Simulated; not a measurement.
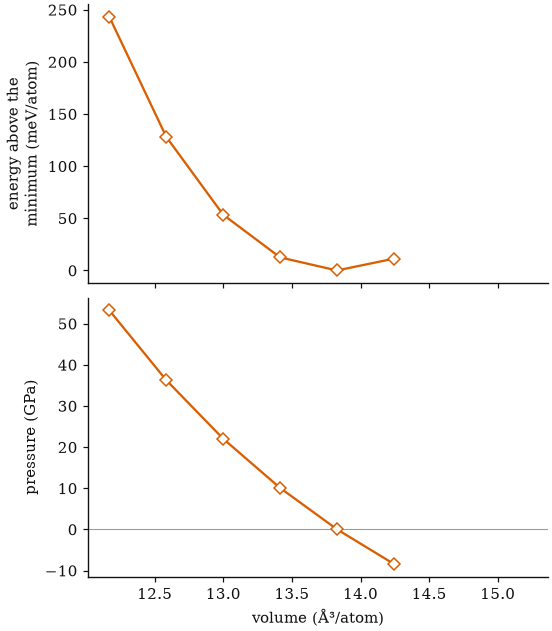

The picture above shows the energy above the minimum and pressure against volume for Ru, space group Fm-3m (No. 225).

Cell as given: a = 2.694 Å, b = 2.694 Å, c = 2.694 Å, α = 60.00°, β = 60.00°, γ = 60.00°; 1 atom.

How it was computed, with an electronic-structure code: third-order Birch-Murnaghan fit to density functional energies at scaled volumes of the given relaxed cell, shape and atoms relaxed at each volume (as far as symmetry leaves them free); energies count from the fitted minimum; plane waves with PAW datasets, Γ-centred k mesh. Level: PBE, no spin polarisation.

wave cutoff 420 eV; k mesh 18×18×18; occupations Gaussian; smearing width 0.1 eV.

The points at volume 14.658 Å³/atom and 15.211 Å³/atom are left out of the plot. What values does the calculation give there?

| volume (Å³/atom) | energy above the minimum (meV/atom) | pressure (GPa) |
| --- | --- | --- |
| 14.658 | 42.7 | −15.46 |
| 15.211 | 109.9 | −23.09 |

Wall times, where recorded: PBE single point (7 runs), 2 to 3 s each; PBE cell relaxation, 12 s. They ran on one thread of Arm Neoverse V1. The times give a sense of scale, and aren't a controlled comparison. The hosts were shared, and the program was a development build.
